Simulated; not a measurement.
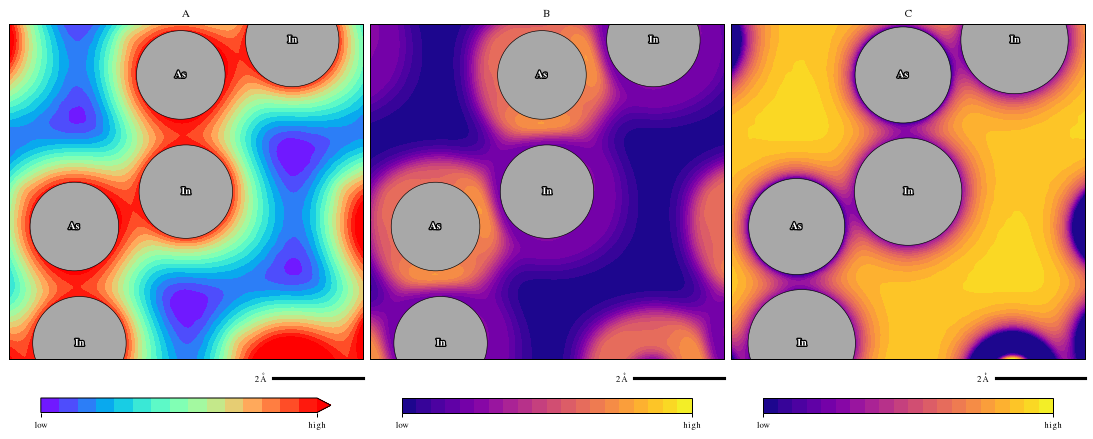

InGaAs2: 3 fields on the (100) plane of the calculation cell, with unlabelled colour scales. Grey discs cover the atomic cores.

Space group P-4m2; a cell that goes back to a database of computed crystals (as listed there, or changed since), not necessarily the ambient phase.

Theory: DFT PBEsol, scalar-relativistic, plane waves, PAW.

```
In Ga As
1.0
    -4.14412    0.00000    0.00000
     0.00000    4.14412    5.90400
     0.00000    4.14412   -5.90400
In Ga As
2 2 4
Direct
  0.00000 0.25000 0.75000
  0.00000 0.75000 0.25000
  0.50000 0.25000 0.25000
  0.50000 0.75000 0.75000
  0.50000 0.38485 0.61515
  0.50000 0.88485 0.11515
  0.00000 0.36515 0.13485
  0.00000 0.86515 0.63485
```

**Match the panels to the quantities (electron localisation function, electrostatic potential energy of an electron and valence pseudo-density).**

Panel A: valence pseudo-density. Panel B: electron localisation function. Panel C: electrostatic potential energy of an electron (low next to the atoms, rising into the space between them). From the grid: In–As (2.61 Å): ρ is about 0.42 e/Å³ halfway; the ELF peaks at about 0.75 between the atoms.

A run of the PBEsol single point behind this (8 atoms in its input) took 2.4 min (wall time) on one thread of Arm Neoverse V2, with a peak memory of 0.84 GiB. The command was `dft run input.yaml --threads 1 --pin off --max-ram 2560MiB --backend cpu --events-out ev --progress --plain --runs-dir out`. The host was shared, so the time is rough. The program was a development build.
